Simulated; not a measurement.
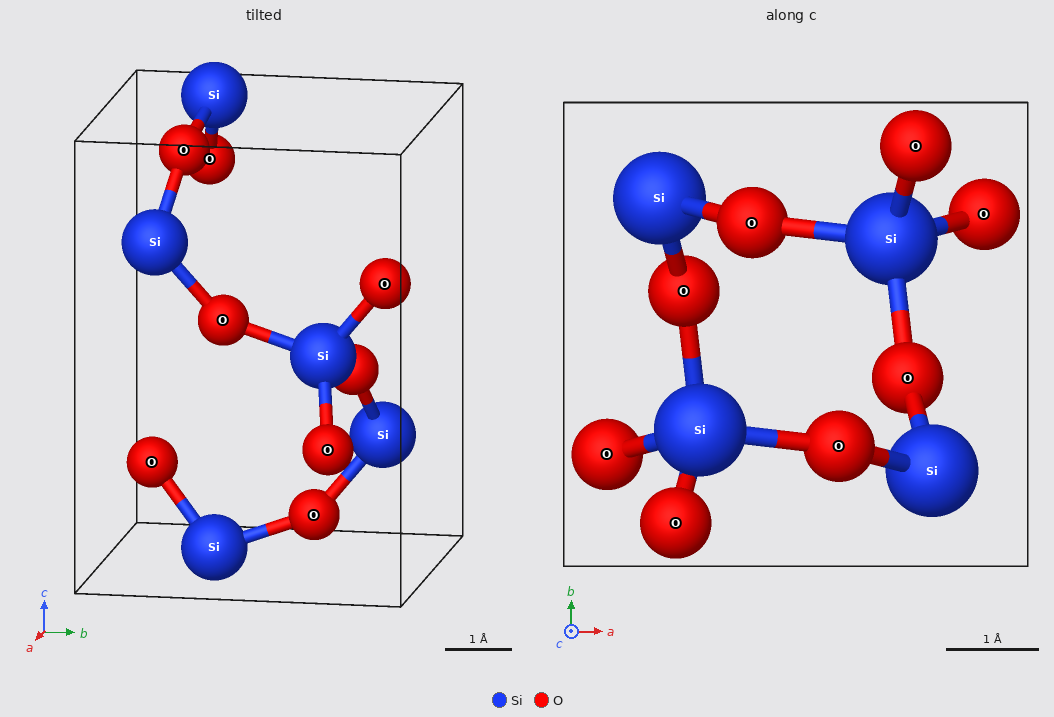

The crystal in a ball-and-stick representation, seen slightly off an axis and along the c axis. The edges of the conventional unit cell are marked.

SiO2, space group P4_12_12 (No. 92), a = 5.084 Å, b = 5.084 Å, c = 7.101 Å, α = 90.00°, β = 90.00°, γ = 90.00°. The model was built from a measured structure from the Crystallography Open Database. Earlier steps of the study, as a rule a relaxation of our own, may have changed the cell and positions, so they can lie some per cent off the listed ones. The program was used for an electronic-structure calculation on it.

This one geometry was computed with an electronic-structure code (DFT, plane waves, PAW) at three levels of theory: PBE, r2SCAN and PBEsol.

Which level gives the highest pressure at this volume, and what does that say about its equilibrium volume?

Highest: PBE (0.0 GPa), which points to the largest equilibrium volume. Lowest, with the smallest volume: r2SCAN (-4.3 GPa). Levels within 0.5 GPa of each other can't be told apart.

How does the band gap change with the level of theory?

PBEsol: a gap of 5.48 eV, direct; PBE: a gap of 5.51 eV, direct; r2SCAN: a gap of 6.14 eV, direct.

Collect the results in a table.

| level | cutoff (eV) | k-mesh of the run's cell | gap (eV) | pressure (GPa) |
| --- | --- | --- | --- | --- |
| PBE | 420 | 6×6×4 | 5.51 | 0.0 |
| r2SCAN | 500 | 6×6×4 | 6.14 | -4.3 |
| PBEsol | 420 | 6×6×4 | 5.48 | -2.1 |

Gaps are taken on the k-mesh, the band path or extra points of each run.

Wall-clock times with 12 atoms in the input: PBE single point, 39 s; PBEsol single point, 40 s; r2SCAN single point, 57 s. They ran on 4 threads of Intel Xeon at 2.7 GHz. Launch command: `dft run input.yaml --threads 4 --pin off --max-ram 10240MiB --backend cpu --events-out ev --progress --plain --runs-dir out`. This isn't a like-for-like benchmark. The hosts were shared with other jobs. The program was a development build.
